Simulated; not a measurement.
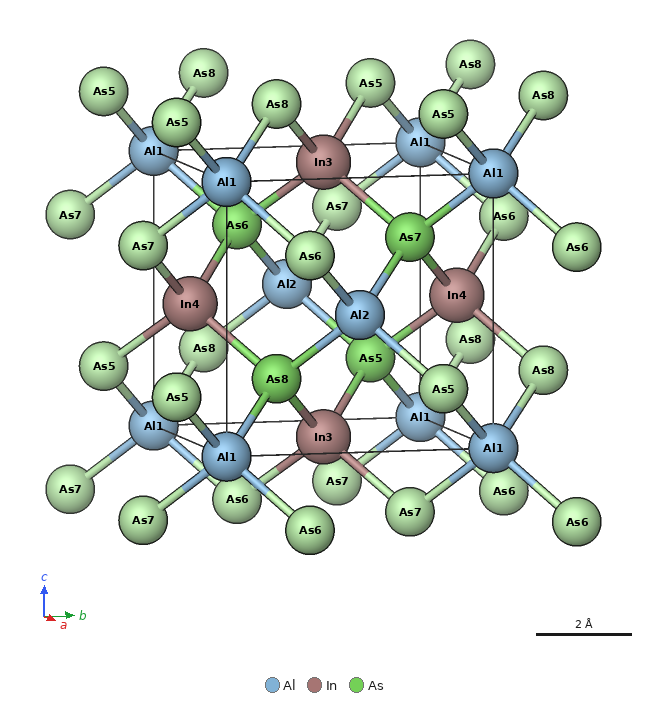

The input geometry (ball-and-stick view of the cell of the calculation, seen slightly off an axis; neighbours outside the cell are drawn fainter; atoms are numbered from 1 in the order of the input). An atom can appear more than once, as a periodic image.

**Run report: AlInAs₂, single-point calculation**

The run: single-point calculation of AlInAs₂ (8 atoms in the cell). Method and program: DFT PBEsol, scalar-relativistic, plane waves, PAW, no spin polarisation.

The structure derives from a Materials Project entry. It belongs to a series of runs on one base structure; here: band edges sought over the zone. Figures and captions count atoms from 1; the log counts them from 0 in places.

Log
```
Engine: dft, x86_64-unknown-linux-gnu
Pseudopotentials: kind: paw
Pseudopotential: Al, paw, valence charge 3, recommended cutoff 420 eV (normal), Al.paw
Pseudopotential: In, paw, valence charge 13, recommended cutoff 420 eV (normal), In.paw
Pseudopotential: As, paw, valence charge 15, recommended cutoff 420 eV (normal), As.paw
Functional definition: PBEsol
  exchange = pbesol_x
  correlation = pbesol_c
Crystal: 8 atoms, lattice volume = 202.651 Å³
Basis set: ecut = 420 eV, 3911 PW (Γ), exchange–correlation on 80×80×80 points (8 copies of the dense FFT grid, shifted against one another)
Bands: 56, of which v1, the nominal top of the filled ones, is band 46 counted from 1 (45 counted from 0)
Symmetry: 16 space group operations
Space group: P-4m2 (ITA 115), of the structure as read, at distance tolerance 5.9e-5 Å
k-points: 40 of 216 (time reversal used)
Non-local potential: Al, projectors of the file, l = 0: 2, l = 1: 2, l = 2: 1
Non-local potential: In, projectors of the file, l = 0: 2, l = 1: 2, l = 2: 2, l = 3: 2
Non-local potential: As, projectors of the file, l = 0: 2, l = 1: 2, l = 2: 3, l = 3: 1
PAW form: soft (Blöchl's): semilocal exchange-correlation on the pseudo side does not see the compensation charge
PAW frozen core: Al, regenerated for the run's functional, and the local potential with it (the file was generated under x = pbe(κ = 0.804, μ = 0.2195149727645171), c = pbe(β = 0.06672455060314922))
PAW frozen core: In, regenerated for the run's functional, and the local potential with it (the file was generated under x = pbe(κ = 0.804, μ = 0.2195149727645171), c = pbe(β = 0.06672455060314922))
PAW frozen core: As, regenerated for the run's functional, and the local potential with it (the file was generated under x = pbe(κ = 0.804, μ = 0.2195149727645171), c = pbe(β = 0.06672455060314922))
PAW one-centre angular grid: Al, 110 points (default); XC on 64 Gauss nodes
PAW one-centre angular grid: In, 590 points (default); XC on 64 Gauss nodes
PAW one-centre angular grid: As, 590 points (default); XC on 64 Gauss nodes
Initial density: read from a saved state, or passed on in memory by an earlier SCF of this step, an earlier step, the calling program or the single point that the run made first
Initial wavefunctions: pseudopotential atomic-orbital guess
Functional: x = pbesol(κ = 0.804, μ = 0.12345679012345678), c = pbesol(β = 0.046)
iter 1 solved again at ethr=1.32e-7 eV; its pass at ethr=3.10e-3 eV (dr2=1.21e-4 eV) is discarded
SCF iter   1: F=—  HF=-31354.453173 eV  |F-HF|=—  |Δ(HF+E_count)|=         —  Δρ=3.44e-7  dr2=2.22e-10  ethr=1.32e-7  ⟨swp⟩=3.4  Hψ=14986  notcnv=0
eigensolver tolerance schedule: the retry pair's looser diagonalisation over-reported the residual by 545645.79 of it (diagonalisation noise at an unbounded share of the residual, at the tolerance the schedule requests for it); recorded, not acted on — ethr = c·dr2/N_el stays at c = 1.0e-1
preconditioner: auto → Resta (q_TF=auto, 2.392 Å⁻¹)  ε∞=3.4  [insulator: Δε(μ)=0.639 eV  Ē_g=12.024 eV  σ=0.010 eV  W_gap=1.00  n_scr=40 (ndim 8)  ℏωp=18.8 eV  f_vac=0.032  D(μ)=0.00/eV (n_scr^D=0)  ε∞_Penn≈3.4]
SCF iter   2: F=—  HF=-31354.453172 eV  |F-HF|=—  |Δ(HF+E_count)|=   1.17e-6  Δρ=1.63e-7  dr2=1.03e-10  ethr=1.00e-12  ⟨swp⟩=6.3  Hψ=9051  notcnv=0
SCF iter   3: F=-31354.453172 eV  HF=-31354.453172 eV  |F-HF|=1.82e-11  |Δ(HF+E_count)|=  1.09e-11  Δρ=1.16e-7  dr2=4.76e-11  ethr=1.00e-12  ⟨swp⟩=1.0  Hψ=4655  notcnv=0
SCF 1 converged in 3 iterations: F = -31354.453172 eV  dr2 = 4.76e-11
  greatest PAW one-centre occupation: 0.999 electrons in one spin orbital (limit 2), on the As atom at site 7 (counted from 0), in its partial waves of l = 2
NSCF: frozen V_eff on 40 k-points
NSCF: frozen V_eff on 40 k-points
NSCF: frozen V_eff on 40 k-points
NSCF: frozen V_eff on 28 k-points
NSCF: frozen V_eff on 8 k-points
NSCF: frozen V_eff on 5 k-points
NSCF: frozen V_eff on 5 k-points
NSCF: frozen V_eff on 5 k-points
NSCF: frozen V_eff on 5 k-points
NSCF: frozen V_eff on 5 k-points
NSCF: frozen V_eff on 3 k-points
SCF converged after 3 iterations
Free energy (F): -31354.453172 eV
Harris-Foulkes:  -31354.453172 eV  (|F-HF|=1.82e-11)
Internal energy: -31354.453172 eV  (E = F + TS)
E sigma→0 (E₀):  -31354.453172 eV
Fermi energy:    7.339013 eV
--- Per-component energies (eV) ---
  E_band       = -1180.217453
  E_kinetic    = 946.587558
  E_local      = -11012.444689  (includes V_loc(G=0)·N_el)
  E_nonlocal   = -1914.957775
  E_hartree    = 5533.626293
  E_xc         = -819.512375
  E_vxc        = -574.065018  (∫ρ·V_xc dr)
  E_paw        = -16251.980281  (= ΣΔE_a)
  E_vpaw       = 307.409369  (= ΣTr[D̂ρ^β])
  E_aug_tail   = 0.000079  (compensation charges beyond the density's cutoff)
  E_ewald      = -7840.147781
  E_core_change = 4.375798  (= ΣΔE_core)
  E_smearing   = -0.000000  (= −TS)
  E_closure    = -0.000000  (closes the sum)
  Σ components = -31354.453172   (vs F -31354.453172, Δ=0.00e0)
--- Forces (eV/Å), atoms counted from 1 ---
  atom   1  Al    -0.00000000    -0.00000000     0.00000000
  atom   2  Al    -0.00000000    -0.00000000     0.00000000
  atom   3  In    -0.00000000     0.00000000    -0.00000000
  atom   4  In    -0.00000000     0.00000000    -0.00000000
  atom   5  As     0.00000000     0.00000000    -0.00329441
  atom   6  As     0.00000000     0.00000000    -0.00329441
  atom   7  As     0.00000000     0.00000000     0.00329441
  atom   8  As     0.00000000     0.00000000     0.00329441
  max |Σ_I F_I| component: 1.86e-16 eV/Å
--- Stress (GPa, compression-positive) ---
       -0.037852       0.000000      -0.000000
        0.000000      -0.037852       0.000000
       -0.000000       0.000000      -0.007892
  P = ⅓ Tr σ = -0.0279 GPa (-0.279 kbar)
--- Band table (eV; the first three rows and the last of 40) ---
  k-point 0: bands = ["-27.7605", "-27.7596", "-27.7596", "-27.7589", "-27.7564", "-27.7560", "-27.7553", "-27.7553", "-27.7428", "-27.7415", "-27.7415", "-27.7408", "-27.7396", "-27.7396", "-27.7396", "-27.7388", "-27.7361", "-27.7359", "-27.7351", "-27.7351", "-7.2563", "-7.2247", "-7.2247", "-7.1116", "-7.1116", "-7.0644", "-7.0619", "-7.0454", "-7.0201", "-7.0145", "-4.8632", "-2.8977", "-2.8965", "-2.8965", "1.3162", "1.3383", "1.4093", "4.5863", "4.6518", "4.6518", "4.7633", "4.7633", "4.9148", "6.7069", "7.0193", "7.0193", "7.6587", "8.3874", "8.3874", "8.4815", "8.6651", "9.0411", "9.6542", "11.0491", "11.0491", "11.0745"]
  k-point 1: bands = ["-27.7605", "-27.7596", "-27.7595", "-27.7590", "-27.7564", "-27.7560", "-27.7554", "-27.7553", "-27.7427", "-27.7416", "-27.7415", "-27.7409", "-27.7396", "-27.7396", "-27.7395", "-27.7389", "-27.7360", "-27.7359", "-27.7352", "-27.7352", "-7.2506", "-7.2236", "-7.2184", "-7.1210", "-7.1132", "-7.0698", "-7.0610", "-7.0431", "-7.0227", "-7.0165", "-4.7691", "-3.1035", "-2.8872", "-2.8862", "1.3886", "1.4021", "1.6846", "4.4294", "4.4696", "4.4809", "4.5352", "4.8513", "4.9492", "5.9887", "6.5903", "6.7809", "8.4905", "8.7020", "8.7874", "8.8647", "8.9448", "9.4956", "10.0047", "10.7007", "11.4013", "11.5071"]
  k-point 2: bands = ["-27.7603", "-27.7598", "-27.7594", "-27.7591", "-27.7561", "-27.7558", "-27.7556", "-27.7555", "-27.7425", "-27.7419", "-27.7414", "-27.7410", "-27.7396", "-27.7395", "-27.7394", "-27.7390", "-27.7359", "-27.7357", "-27.7354", "-27.7353", "-7.2372", "-7.2222", "-7.2006", "-7.1450", "-7.1147", "-7.0890", "-7.0523", "-7.0372", "-7.0300", "-7.0218", "-4.4970", "-3.5714", "-2.8660", "-2.8655", "1.5033", "1.5148", "2.4575", "4.0031", "4.1388", "4.1806", "4.2066", "4.7864", "5.1321", "5.2258", "6.1347", "6.2603", "8.8041", "9.4125", "9.7724", "9.9002", "9.9711", "10.0301", "10.6696", "11.0254", "12.2941", "12.4808"]
  k-point 39: bands = ["-27.7597", "-27.7597", "-27.7595", "-27.7595", "-27.7560", "-27.7560", "-27.7555", "-27.7555", "-27.7418", "-27.7418", "-27.7417", "-27.7417", "-27.7393", "-27.7393", "-27.7392", "-27.7392", "-27.7359", "-27.7359", "-27.7352", "-27.7352", "-7.2448", "-7.2448", "-7.1744", "-7.1744", "-7.1085", "-7.1085", "-7.0390", "-7.0390", "-7.0214", "-7.0214", "-3.5037", "-3.5037", "-3.3541", "-3.3541", "1.1922", "1.1922", "1.4587", "1.4587", "5.6828", "5.6828", "6.0044", "6.0044", "6.1489", "6.1489", "6.4038", "6.4038", "8.1846", "8.1846", "8.5453", "8.5453", "11.2025", "11.2025", "11.5082", "11.5082", "11.6482", "11.6482"]
```

This output came from the following input.

The input
```yaml
crystal:
  lattice:
    - [0.0, 0.0, 5.8730699782]
    - [-4.1536178678, 4.1536178678, 0.0]
    - [-4.1536178678, -4.1536178678, 0.0]
  atoms:
    - { symbol: Al, position: [0.0, 0.0, 1.0] }
    - { symbol: Al, position: [0.0, 0.5, 0.5] }
    - { symbol: In, position: [0.5, 0.5, 0.0] }
    - { symbol: In, position: [0.5, 0.0, 0.5] }
    - { symbol: As, position: [0.2292143278, 0.75, 0.25] }
    - { symbol: As, position: [0.2292143278, 0.25, 0.75] }
    - { symbol: As, position: [0.7707856722, 0.75, 0.75] }
    - { symbol: As, position: [0.7707856722, 0.25, 0.25] }
basis:
  ecutwfc: 420
kpoints:
  mp_grid: { grid: [6, 6, 6] }
  band_path: { path: [VBM, CBM], npoints: 2 }
hamiltonian:
  xc: pbesol
scf:
  occupations: { method: gaussian, width: 0.01 }
output:
  forces: true
  stress: true
  eigenvalues: true
checkpoint:
  read: start.run
  write: ck
  compress: false
  write_wavefunctions: false
  write_every: 100000
```

Run as:
```bash
dft run input.yaml --threads 1 --pin off --max-ram 2560MiB --backend cpu --events-out ev --progress --plain --runs-dir out
```

Summary

| quantity | value |
| --- | --- |
| outcome | converged |
| space group (tolerance 0.01 Å) | P-4m2 (115) |
| electrons treated | 92 |
| free energy | −31354.4532 eV |
| Fermi energy | 7.339 eV |
| gap on the k-point mesh | 0.64 eV |
| gap on the band path | 0.64 eV |
| pressure | −0.03 GPa |
| largest force (length of the vector) | 0.003 eV/Å |
| hardware | 1 thread of AMD EPYC (Zen 3), 189 GiB of memory available, shared host |
| wall time | 4.1 min |
| peak memory | 0.61 GiB |
